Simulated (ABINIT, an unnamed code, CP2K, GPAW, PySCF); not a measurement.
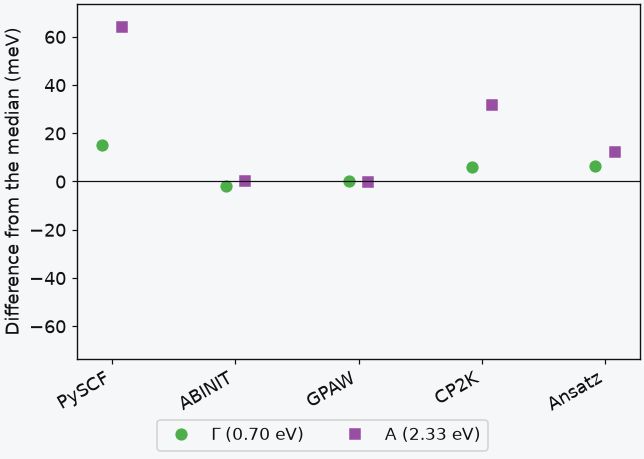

Lowest conduction level at each named k point, counted from the valence-band top at Γ, for wurtzite CdSe, space group P6_3mc, 4 atoms in the cell; a = 4.300 Å, c = 7.020 Å (hexagonal axes). Five programs ran PBE (no spin polarisation, no spin-orbit coupling) on the same cell and 7×7×4 k mesh. The plot shows each result less the median of the plane-wave runs, which the legend gives.

**What spread should one expect between these programs?**

The plane-wave programs (unnamed code, ABINIT and GPAW) agree within 13 meV at these points; their potentials differ as well, also in the shells treated as valence. CP2K departs by up to +32 meV (at A) and PySCF departs by up to +64 meV (at A).

| program | kind | valence electrons | Γ (eV) | A (eV) |
| --- | --- | --- | --- | --- |
| PySCF | local basis | 36 | 0.711 | 2.391 |
| ABINIT | plane waves | 36 | 0.694 | 2.327 |
| GPAW | plane waves | 36 | 0.696 | 2.327 |
| CP2K | local basis | 36 | 0.702 | 2.359 |
| unnamed code | plane waves | 72 | 0.703 | 2.340 |

Settings. DZVP-MOLOPT-SR/GTH-PBE (potentials made for PBE), 7×7×4 k mesh in the self-consistent step, Fermi-Dirac smearing of 0.05 eV (PySCF 2.14.0). JTH PAW PBE v2.0, 599 eV cutoff, Fermi-Dirac smearing of 0.05 eV (ABINIT 10.8.3 (patched build)). GPAW PAW data sets (gpaw-data 1.2.1), 600 eV cutoff, Fermi-Dirac smearing of 0.05 eV (GPAW). POTENTIAL_UZH Cd GTH-PBE-q12, Se GTH-PBE-q6; TZVP-MOLOPT-PBE-GTH basis, Fermi-Dirac smearing of 0.026 eV (CP2K). Unnamed-code PAW, 420 eV cutoff, Fermi-Dirac smearing of 0.05 eV (unnamed code).

Spin-orbit coupling is left out, which matters for Se. LDA, GGA and most meta-GGA functionals understate gaps. CP2K and PySCF: the basis of atomic orbitals isn't converged, which shifts gaps and empty levels.

Wall time with 4 atoms in the input: PBE single point in the unnamed code, 8.9 s on one thread. The hosts were shared, so the times are rough. The unnamed code was a development build.
